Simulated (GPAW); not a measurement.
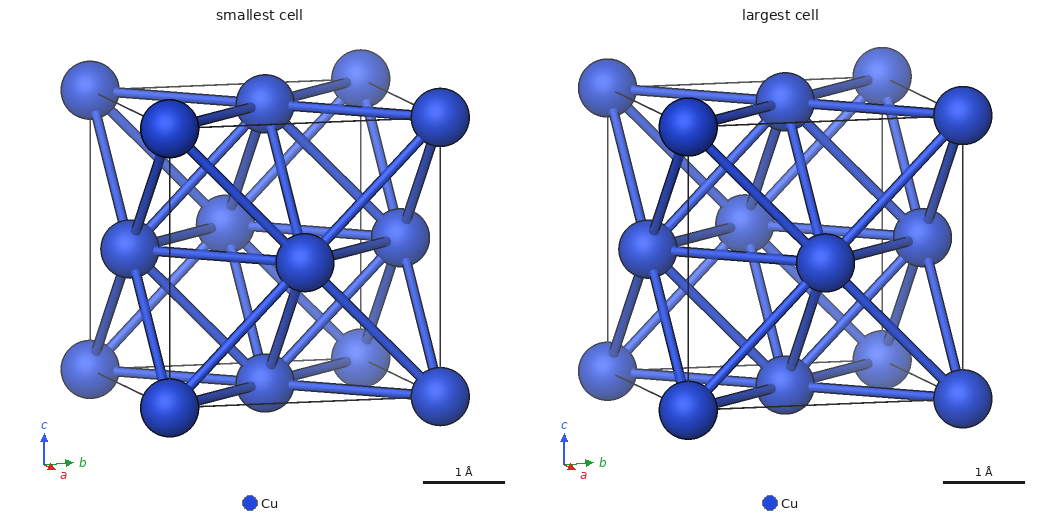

Cu, face-centred cubic (Cu type), space group Fm-3m (No. 225), relaxed (cell and atoms, zero pressure) with five choices of dispersion term on top of PBEsol; the smallest and the largest of the relaxed conventional cells are drawn to one scale (sticks follow a distance rule). The start was a structure as deposited in the Crystallography Open Database.

Alike in all runs: GPAW 26.7.0; functional PBEsol; potentials PAW data sets generated in the run's folder for this functional; cutoff 600 eV; k mesh 13 × 13 × 13 on the run's cell of 1 atom; occupations fermi-dirac, width 0.05 eV; no spin polarisation; no spin-orbit coupling. All runs are metallic.

| level | volume (Å³/atom) | a (Å) |
| --- | --- | --- |
| D3(BJ)-ATM | ? | ? |
| none | 11.44 | 3.577 |
| D3(BJ) | 10.94 | 3.524 |
| D3 | 10.96 | 3.526 |
| D4 | 11.17 | 3.548 |

> Fill in the row of D3(BJ)-ATM.

Volume 11.08 Å³/atom; a 3.539 Å. That is between D3 and D4 in volume.

> Order the levels by the relaxed volume, smallest first.

D3(BJ) (10.94 Å³/atom), D3 (10.96 Å³/atom), D3(BJ)-ATM (11.08 Å³/atom), D4 (11.17 Å³/atom), none (11.44 Å³/atom). Rows within a few tenths of a per cent can't be told apart.

Caveat: later steps reuse the first step's grids; pairwise dispersion terms can overbind metals strongly.

Time and hardware: 5 timed runs behind this took 14 to 21 s of wall time each (median 17 s), on one thread of AMD EPYC 9R45 (Zen 5). Of these: PBEsol cell relaxation, 14 s; PBEsol+D3 cell relaxation, 17 s; PBEsol+D3(BJ) cell relaxation, 17 s; PBEsol+D4 cell relaxation, 21 s. Each time covers all that its run computed. The hosts were shared with other jobs, which can slow a run.
